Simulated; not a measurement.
Consider NdCuO₂.

```
CELL_PARAMETERS angstrom
3.63426 0.00000 0.00000
-1.81713 3.14737 0.00000
0.00000 0.00000 16.75092
ATOMIC_POSITIONS crystal
Nd 0.33333 0.66667 0.16667
Nd 0.00000 0.00000 0.50000
Nd 0.66667 0.33333 0.83333
Cu 0.00000 0.00000 0.00000
Cu 0.66667 0.33333 0.33333
Cu 0.33333 0.66667 0.66667
O 0.66667 0.33333 0.22533
O 0.33333 0.66667 0.55867
O 0.00000 0.00000 0.89200
O 0.00000 0.00000 0.10800
O 0.66667 0.33333 0.44133
O 0.33333 0.66667 0.77467
```

Space group R-3m; computed pressure about 8 GPa in this cell; the SCF solution may not be the lowest one; no Hubbard U on the f states and no spin–orbit coupling; spin-polarised.

The calculation used Kohn-Sham DFT of a periodic cell, PBE, built-in PAW.

Predict the valence pseudo-density, electron localisation function and spin density between the atoms.

Answer. Cu–O (1.81 Å): the density is about 0.91 e/Å³ at the midpoint; the ELF peaks at about 0.80 in the valence shell of O, 0.6 Å from its nucleus, and is about 0.25 at the midpoint: no localised pair shows between them.
The largest spin moments sit on Nd: +2.9 μB (×3) in one cell of 12 atoms: parallel main moments, as the calculation's own cell holds one site of this kind. The cell of the calculation (4 atoms) carries 3.0 μB of net spin moment.

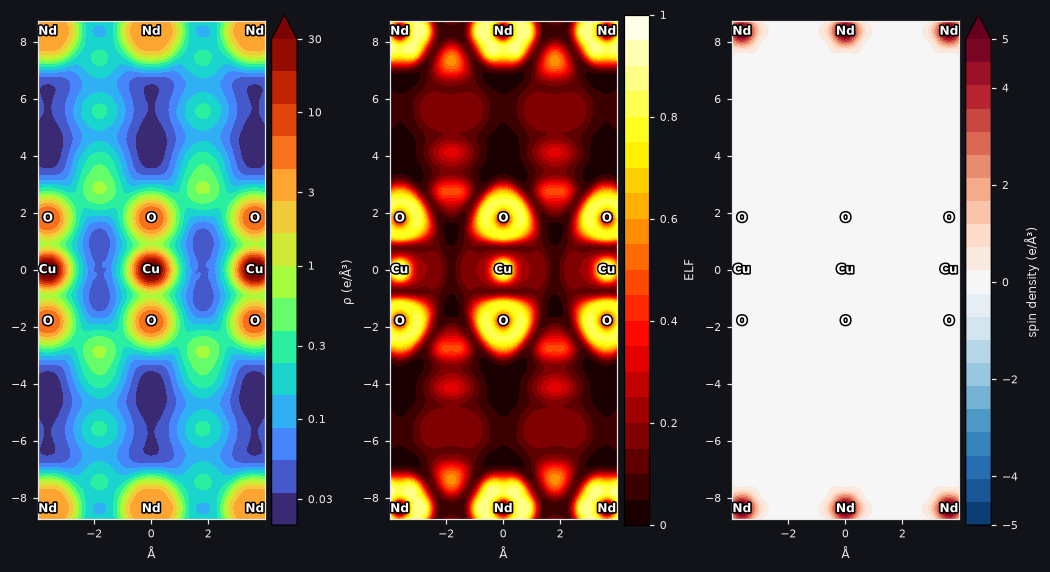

Computed valence pseudo-density, electron localisation function and spin density on the (100) plane of the conventional cell, in this order. 

In a PAW calculation such maps are meaningful between the atoms, not at the nuclei.

Run time: the PBE single point behind this (4 atoms in its input) needed 36 s of wall time on 2 threads of Intel Xeon Platinum 8581C (Emerald Rapids), with a peak memory of 1.1 GiB. Launch command: `dft run input.yaml --threads 2 --pin off --max-ram 5120MiB --backend cpu --events-out ev --progress --plain --runs-dir out`. The host was shared, and the program was a development build.
